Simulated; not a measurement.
# Band-structure calculation of GeSe

System: GeSe (Pnma, 8 atoms in the cell).
Method: DFT, r2SCAN, plane waves, PAW, no spin polarisation.

The structure derives from a Materials Project entry. The geometry comes from this level: r2SCAN (a point of a series of strains). It belongs to a series of runs on one base structure; here: hydrostatic strain -3.0%.

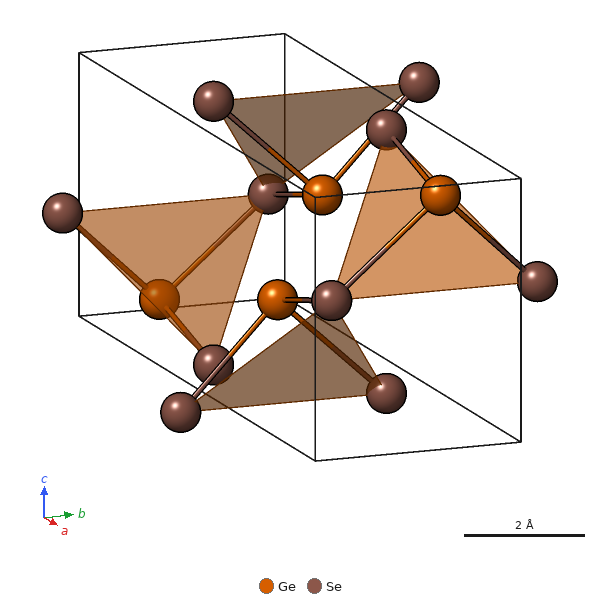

Fig. 1: The input geometry (polyhedral view of the cell of the calculation, seen slightly off an axis; polyhedra are completed across the faces of the cell). An atom can appear more than once, as a periodic image.

Input
```yaml
crystal:
  lattice:
    - [10.9022206404, 0.0, 0.0]
    - [0.0, 3.6801769444, 0.0]
    - [0.0, 0.0, 4.5269108742]
  atoms:
    - { symbol: Ge, position: [0.1228129746, 0.25, 0.1133167613] }
    - { symbol: Ge, position: [0.8771870254, 0.75, 0.8866832387] }
    - { symbol: Ge, position: [0.3771870254, 0.75, 0.6133167613] }
    - { symbol: Ge, position: [0.6228129746, 0.25, 0.3866832387] }
    - { symbol: Se, position: [0.851812116, 0.25, 0.5093778562] }
    - { symbol: Se, position: [0.148187884, 0.75, 0.4906221438] }
    - { symbol: Se, position: [0.648187884, 0.75, 0.0093778562] }
    - { symbol: Se, position: [0.351812116, 0.25, 0.9906221438] }
kpoints:
  mp_grid: { grid: [2, 6, 6] }
  band_path:
    path:
      - [0.0, 0.0, 0.0]
      - [0.5, 0.0, 0.0]
      - [0.5, 0.5, 0.0]
      - [0.0, 0.5, 0.0]
      - [0.0, 0.0, 0.5]
      - [0.5, 0.0, 0.5]
      - [0.5, 0.5, 0.5]
      - [0.0, 0.5, 0.5]
    npoints: 1
hamiltonian:
  xc: r2scan
scf:
  occupations: { method: fixed }
  n_extra_bands: 6
output:
  forces: true
  stress: true
  eigenvalues: true
  write_density: true
  write_potential: true
  elf: true
  volumetric_format: npy
```

Launch command:
```bash
dft run input.yaml --threads 2 --pin off --max-ram 18432MiB --backend cpu --events-out ev --progress --plain --runs-dir out
```

Log
```
scf.n_extra_bands = 6 over 60 filled bands (N_el = 120.0): the run solves 66 bands
Engine: dft, x86_64-unknown-linux-gnu
Pseudopotentials: kind: paw
Pseudopotential: Ge, paw, valence charge 14, recommended cutoff 500 eV (meta_gga), Ge.paw
Pseudopotential: Se, paw, valence charge 16, recommended cutoff 500 eV (meta_gga), Se.paw
Functional definition: r2SCAN
  parameter k0 = 0.174
  parameter k1 = 0.065
  parameter a1 = 4.9479
  exchange = r2scan_x(k0 = k0, k1 = k1, a1 = a1)
  correlation = r2scan_c
Crystal: 8 atoms, lattice volume = 181.629 Å³
Basis set: ecut = 500 eV, 4639 PW (Γ), exchange–correlation on 320×108×144 points (64 copies of the dense FFT grid, shifted against one another)
Bands: 66, of which v1, the nominal top of the filled ones, is band 60 counted from 1 (59 counted from 0)
Symmetry: 8 space group operations
Space group: Pnma (ITA 62), of the structure as read, at distance tolerance 5.7e-5 Å
k-points: 32 of 72
Non-local potential: Ge, projectors of the file, l = 0: 2, l = 1: 2, l = 2: 3, l = 3: 1
Non-local potential: Se, projectors of the file, l = 0: 2, l = 1: 2, l = 2: 3, l = 3: 1
PAW form: soft (Blöchl's): semilocal exchange-correlation on the pseudo side does not see the compensation charge
PAW frozen core: Ge, regenerated for the run's functional (the file was generated under x = pbe(κ = 0.804, μ = 0.2195149727645171), c = pbe(β = 0.06672455060314922))
PAW frozen core: Se, regenerated for the run's functional (the file was generated under x = pbe(κ = 0.804, μ = 0.2195149727645171), c = pbe(β = 0.06672455060314922))
PAW one-centre angular grid: Ge, 590 points (default); XC on 160 Gauss nodes
PAW one-centre angular grid: Se, 590 points (default); XC on 160 Gauss nodes
Initial density: superposition of atomic densities (neutral atoms: chi_scale 0, normalization atom), corrected by the library's trained network
Initial wavefunctions: pseudopotential atomic-orbital guess
Functional: x = r2scan, c = r2scan; τ floored in thin density (d = 2e-4 eV/Å³)
SCF iter   1: F=—  HF=-39125.529923 eV  |F-HF|=—  |Δ(HF+E_count)|=         —  Δρ=5.51e-3  dr2=3.85e-2  dr2_τ=1.60e-2  ethr=1.77e-3  ⟨swp⟩=5.0  Hψ=6654  notcnv=0  defer=115
preconditioner: auto → Resta (q_TF=auto, 2.546 Å⁻¹)  ε∞=4.9  [insulator: Δε(μ)=0.669 eV  Ē_g=8.879 eV  n_scr=56 (ndim 8)  ℏωp=17.4 eV  f_vac=0.001  ε∞_Penn≈4.9]
SCF iter   2: F=—  HF=-39125.575454 eV  |F-HF|=—  |Δ(HF+E_count)|=   4.55e-2  Δρ=2.76e-3  dr2=1.37e-2  dr2_τ=1.51e-4  ethr=3.21e-5  ⟨swp⟩=2.0  Hψ=4552  notcnv=0  defer=120
SCF iter   3: F=—  HF=-39125.576395 eV  |F-HF|=—  |Δ(HF+E_count)|=   9.42e-4  Δρ=1.33e-3  dr2=2.89e-3  dr2_τ=4.28e-5  ethr=1.14e-5  ⟨swp⟩=2.0  Hψ=2547  notcnv=0  defer=120
SCF iter   4: F=—  HF=-39125.577037 eV  |F-HF|=—  |Δ(HF+E_count)|=   6.42e-4  Δρ=2.75e-4  dr2=1.25e-4  dr2_τ=4.11e-6  ethr=2.41e-6  ⟨swp⟩=2.4  Hψ=3229  notcnv=0  defer=120
SCF iter   5: F=—  HF=-39125.577077 eV  |F-HF|=—  |Δ(HF+E_count)|=   3.99e-5  Δρ=1.14e-4  dr2=2.54e-5  dr2_τ=5.57e-7  ethr=1.04e-7  ⟨swp⟩=2.0  Hψ=3973  notcnv=0  defer=59
SCF iter   6: F=—  HF=-39125.577123 eV  |F-HF|=—  |Δ(HF+E_count)|=   4.65e-5  Δρ=2.55e-5  dr2=1.48e-6  dr2_τ=2.43e-8  ethr=2.11e-8  ⟨swp⟩=2.0  Hψ=3973  notcnv=0  defer=59
SCF iter   7: F=—  HF=-39125.577124 eV  |F-HF|=—  |Δ(HF+E_count)|=   8.70e-7  Δρ=8.53e-6  dr2=1.47e-7  dr2_τ=4.92e-9  ethr=1.23e-9  ⟨swp⟩=2.0  Hψ=2693  notcnv=0  defer=59
SCF iter   8: F=-39125.577124 eV  HF=-39125.577124 eV  |F-HF|=5.92e-9  |Δ(HF+E_count)|=   2.58e-8  Δρ=2.25e-6  dr2=9.47e-9  dr2_τ=1.33e-10  ethr=8.33e-11  ⟨swp⟩=12.9  Hψ=13764  notcnv=0
SCF 1 converged in 8 iterations: F = -39125.577124 eV  dr2 = 9.47e-9
  greatest PAW one-centre occupation: 1.000 electrons in one spin orbital (limit 2), on the Se atom at site 7 (counted from 0), in its partial waves of l = 2
NSCF: frozen V_eff on 8 k-points
SCF converged after 8 iterations
Free energy (F): -39125.577124 eV
Harris-Foulkes:  -39125.577124 eV  (|F-HF|=5.92e-9)
Internal energy: -39125.577124 eV  (E = F + TS)
E sigma→0 (E₀):  -39125.577124 eV
Fermi energy:    8.774167 eV
--- Per-component energies (eV) ---
  E_band       = -2153.955359
  E_kinetic    = 915.411561
  E_local      = -18834.385088  (includes V_loc(G=0)·N_el)
  E_nonlocal   = -717.823938
  E_hartree    = 8790.236046
  E_xc         = -669.941906
  E_vxc        = -694.730724  (∫ρ·V_xc dr)
  E_paw        = -15817.277514  (= ΣΔE_a)
  E_vpaw       = -438.939696  (= ΣTr[D̂ρ^β])
  E_aug_tail   = -0.000775  (compensation charges beyond the density's cutoff)
  E_vtau       = 36.040196  (kinetic-family band-sum trace: ∫τ·v_τ [+ j·A + Jᵃ·Aᵃ] dr)
  E_ewald      = -12780.393366
  E_core_change = -11.402144  (= ΣΔE_core)
  E_smearing   = -0.000000  (= −TS)
  E_closure    = 0.000000  (closes the sum)
  Σ components = -39125.577124   (vs F -39125.577124, Δ=0.00e0)
--- Forces (eV/Å), atoms counted from 1 ---
  atom   1  Ge    -0.00010988     0.00000000     0.00082522
  atom   2  Ge     0.00010988     0.00000000    -0.00082522
  atom   3  Ge     0.00010988     0.00000000     0.00082522
  atom   4  Ge    -0.00010988     0.00000000    -0.00082522
  atom   5  Se     0.00161297     0.00000000     0.00056085
  atom   6  Se    -0.00161297     0.00000000    -0.00056085
  atom   7  Se    -0.00161297     0.00000000     0.00056085
  atom   8  Se     0.00161297     0.00000000    -0.00056085
  max |Σ_I F_I| component: 8.67e-19 eV/Å
--- Stress (GPa, compression-positive) ---
        2.058880       0.000000       0.000000
        0.000000       4.632611       0.000000
        0.000000       0.000000       2.654465
  P = ⅓ Tr σ = 3.1153 GPa (31.153 kbar)
--- Band table (eV; the first three rows and the last of 32) ---
  k-point 0: bands = ["-39.9046", "-39.9045", "-39.9044", "-39.9043", "-39.9016", "-39.9015", "-39.9011", "-39.9010", "-39.8639", "-39.8636", "-39.8634", "-39.8631", "-39.8532", "-39.8530", "-39.8529", "-39.8527", "-39.8427", "-39.8426", "-39.8420", "-39.8419", "-16.5748", "-16.5707", "-16.5671", "-16.5639", "-16.5626", "-16.5614", "-16.5608", "-16.5597", "-16.5290", "-16.5260", "-16.5228", "-16.5216", "-16.5201", "-16.5189", "-16.5071", "-16.5043", "-16.4975", "-16.4966", "-16.4939", "-16.4930", "-6.7343", "-6.3706", "-5.2604", "-4.6749", "0.1249", "0.7147", "2.4953", "2.9700", "3.1668", "4.3176", "4.5540", "4.7665", "5.3750", "5.7810", "6.3701", "6.6762", "7.2672", "7.5059", "7.5570", "8.7742", "9.4582", "11.2864", "11.8103", "11.9003", "11.9875", "12.0345"]
  k-point 1: bands = ["-39.9046", "-39.9045", "-39.9044", "-39.9043", "-39.9016", "-39.9015", "-39.9011", "-39.9011", "-39.8638", "-39.8635", "-39.8634", "-39.8631", "-39.8532", "-39.8530", "-39.8529", "-39.8527", "-39.8426", "-39.8425", "-39.8421", "-39.8420", "-16.5742", "-16.5703", "-16.5675", "-16.5644", "-16.5627", "-16.5613", "-16.5612", "-16.5599", "-16.5282", "-16.5252", "-16.5229", "-16.5214", "-16.5200", "-16.5192", "-16.5069", "-16.5045", "-16.4974", "-16.4963", "-16.4943", "-16.4933", "-6.6064", "-6.2498", "-5.2797", "-4.7544", "-0.2819", "0.5840", "1.6464", "2.4398", "3.1988", "4.7739", "5.3900", "5.4120", "5.5195", "5.9106", "6.7081", "6.9418", "7.0563", "7.2351", "7.9882", "8.5701", "9.6287", "11.2006", "11.6702", "11.7003", "11.8703", "12.0788"]
  k-point 2: bands = ["-39.9046", "-39.9045", "-39.9044", "-39.9043", "-39.9015", "-39.9014", "-39.9012", "-39.9011", "-39.8637", "-39.8635", "-39.8634", "-39.8632", "-39.8531", "-39.8530", "-39.8529", "-39.8527", "-39.8425", "-39.8424", "-39.8422", "-39.8421", "-16.5726", "-16.5691", "-16.5688", "-16.5657", "-16.5629", "-16.5620", "-16.5612", "-16.5604", "-16.5263", "-16.5233", "-16.5232", "-16.5211", "-16.5202", "-16.5197", "-16.5065", "-16.5050", "-16.4971", "-16.4957", "-16.4953", "-16.4940", "-6.2537", "-5.9156", "-5.4217", "-5.0240", "-0.6910", "0.3775", "0.4262", "1.4971", "3.6384", "5.2824", "5.9133", "6.2575", "6.3138", "6.3922", "6.6934", "6.8665", "7.0599", "8.1375", "8.1420", "8.6569", "10.2763", "10.3516", "10.7215", "11.4467", "11.4771", "12.0426"]
  k-point 31: bands = ["-39.9047", "-39.9047", "-39.9047", "-39.9047", "-39.9005", "-39.9005", "-39.9005", "-39.9005", "-39.8634", "-39.8634", "-39.8634", "-39.8634", "-39.8532", "-39.8532", "-39.8532", "-39.8532", "-39.8419", "-39.8419", "-39.8419", "-39.8419", "-16.5720", "-16.5720", "-16.5720", "-16.5720", "-16.5566", "-16.5566", "-16.5566", "-16.5566", "-16.5264", "-16.5264", "-16.5264", "-16.5264", "-16.5157", "-16.5157", "-16.5157", "-16.5157", "-16.4903", "-16.4903", "-16.4903", "-16.4903", "-4.7774", "-4.7774", "-4.7774", "-4.7774", "0.2244", "0.2244", "0.2244", "0.2244", "3.6589", "3.6589", "3.6589", "3.6589", "4.3075", "4.3075", "4.3075", "4.3075", "7.0463", "7.0463", "7.0463", "7.0463", "11.4163", "11.4163", "11.4163", "11.4163", "13.6373", "13.6373"]
```

File rho_z.tsv
```
# z_ang	rho[e/angstrom^3]
# format = dft-planar-average/11
# lattice	10.902220640	0.000000000	0.000000000
# lattice	0.000000000	3.680176944	0.000000000
# lattice	0.000000000	0.000000000	4.526910874
# sites	8
# site	32	1.338934147	0.920044236	0.512974879
# site	32	9.563286494	2.760132708	4.013935995
# site	32	4.112176174	2.760132708	2.776430316
# site	32	6.790044467	0.920044236	1.750480558
# site	34	9.286643633	0.920044236	2.305908156
# site	34	1.615577008	2.760132708	2.221002718
# site	34	7.066687328	2.760132708	0.042452719
# site	34	3.835533313	0.920044236	4.484458155
0.000000	1.147003e0
0.125748	1.078715e0
0.251495	9.460355e-1
0.377243	8.488541e-1
0.502990	7.651800e-1
0.628738	6.241657e-1
0.754485	4.484904e-1
0.880233	3.117668e-1
1.005980	2.398834e-1
1.131728	2.191782e-1
1.257475	2.398834e-1
1.383223	3.117668e-1
1.508970	4.484904e-1
1.634718	6.241657e-1
1.760465	7.651800e-1
1.886213	8.488541e-1
2.011960	9.460355e-1
2.137708	1.078715e0
2.263455	1.147003e0
2.389203	1.078715e0
2.514950	9.460355e-1
2.640698	8.488541e-1
2.766446	7.651800e-1
2.892193	6.241657e-1
3.017941	4.484904e-1
3.143688	3.117668e-1
3.269436	2.398834e-1
3.395183	2.191782e-1
3.520931	2.398834e-1
3.646678	3.117668e-1
3.772426	4.484904e-1
3.898173	6.241657e-1
4.023921	7.651800e-1
4.149668	8.488541e-1
4.275416	9.460355e-1
4.401163	1.078715e0
```

File v_z.tsv
```
# z_ang	v_es[eV]	v_tot[eV]
# format = dft-planar-average/11
# xc	r2scan
# density_cutoff_ev	2000
# datasets	Ge=:simpson_from_first_knot:soft:shift=0	Se=:simpson_from_first_knot:soft:shift=0
# lattice	10.902220640	0.000000000	0.000000000
# lattice	0.000000000	3.680176944	0.000000000
# lattice	0.000000000	0.000000000	4.526910874
# sites	8
# site	32	1.338934147	0.920044236	0.512974879
# site	32	9.563286494	2.760132708	4.013935995
# site	32	4.112176174	2.760132708	2.776430316
# site	32	6.790044467	0.920044236	1.750480558
# site	34	9.286643633	0.920044236	2.305908156
# site	34	1.615577008	2.760132708	2.221002718
# site	34	7.066687328	2.760132708	0.042452719
# site	34	3.835533313	0.920044236	4.484458155
0.000000	4.475691e0	-6.689404e0
0.125748	4.533963e0	-6.590000e0
0.251495	4.703301e0	-6.242908e0
0.377243	4.959629e0	-5.710809e0
0.502990	5.299593e0	-5.059324e0
0.628738	5.801631e0	-4.210997e0
0.754485	6.498654e0	-3.178772e0
0.880233	7.209273e0	-2.196182e0
1.005980	7.668510e0	-1.589655e0
1.131728	7.805837e0	-1.415721e0
1.257475	7.668510e0	-1.589655e0
1.383223	7.209273e0	-2.196182e0
1.508970	6.498654e0	-3.178772e0
1.634718	5.801631e0	-4.210997e0
1.760465	5.299593e0	-5.059324e0
1.886213	4.959629e0	-5.710809e0
2.011960	4.703301e0	-6.242908e0
2.137708	4.533963e0	-6.590000e0
2.263455	4.475691e0	-6.689404e0
2.389203	4.533963e0	-6.590000e0
2.514950	4.703301e0	-6.242908e0
2.640698	4.959629e0	-5.710809e0
2.766446	5.299593e0	-5.059324e0
2.892193	5.801631e0	-4.210997e0
3.017941	6.498654e0	-3.178772e0
3.143688	7.209273e0	-2.196182e0
3.269436	7.668510e0	-1.589655e0
3.395183	7.805837e0	-1.415721e0
3.520931	7.668510e0	-1.589655e0
3.646678	7.209273e0	-2.196182e0
3.772426	6.498654e0	-3.178772e0
3.898173	5.801631e0	-4.210997e0
4.023921	5.299593e0	-5.059324e0
4.149668	4.959629e0	-5.710809e0
4.275416	4.703301e0	-6.242908e0
4.401163	4.533963e0	-6.590000e0
```

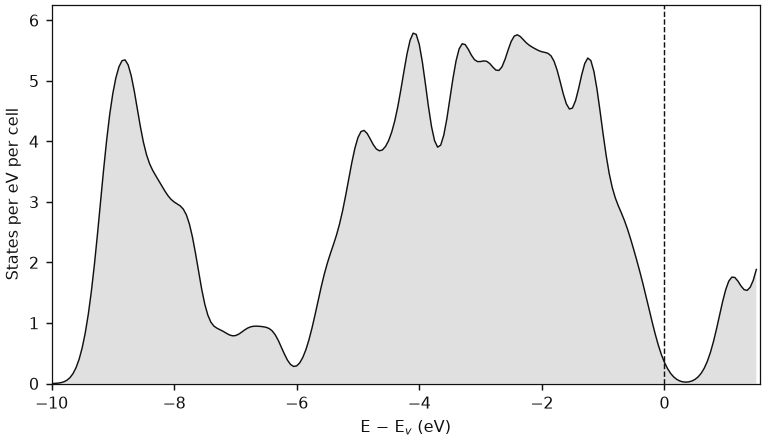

Fig. 2: Density of states (the curve is built from the levels of the k mesh with Gaussians 0.4 eV wide, which also blur the band edges), with energies from the valence-band top. There is a gap of 0.68 eV on the k-point mesh. The curves stop near 1.5 eV above the Fermi level, where the computed bands end. Small ripples come from the finite k-point mesh.

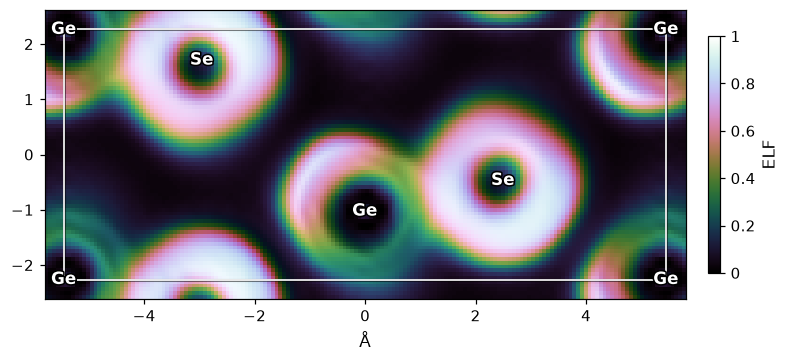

Fig. 3: Electron localisation function on the (010) plane of the conventional cell. Atoms in the plane: Ge and Se. The fields are those of the smooth PAW valence density.

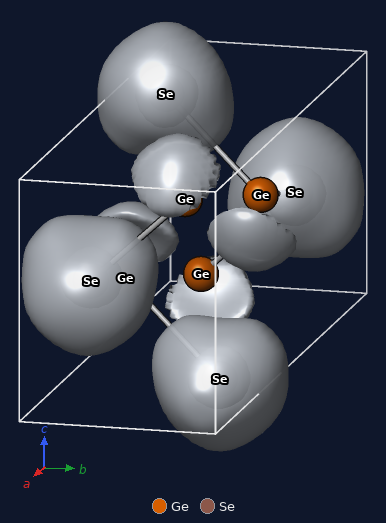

Fig. 4: Isosurface of the electron localisation function at 0.65 (grey), seen slightly off an axis. Core shells and regions of very low density are left out. Sticks mark near contacts. The outline is the cell set on symmetry axes. Values along some short contacts: Ge–Se (2.53 Å): the ELF is about 0.70 at the midpoint.

Results in brief

| quantity | value |
| --- | --- |
| outcome | converged |
| space group (tolerance 0.01 Å) | Pnma (62) |
| electrons treated | 120 |
| free energy | −39125.5771 eV |
| Fermi energy | 8.774 eV |
| gap on the k-point mesh | 0.68 eV |
| pressure | 3.12 GPa |
| largest force (length of the vector) | 0.002 eV/Å |
| hardware | 2 threads of AMD EPYC (Zen 3), 264 GiB of memory available, shared host |
| wall time | 20 s (CPU time 40 s) |
| peak memory | 1.1 GiB |
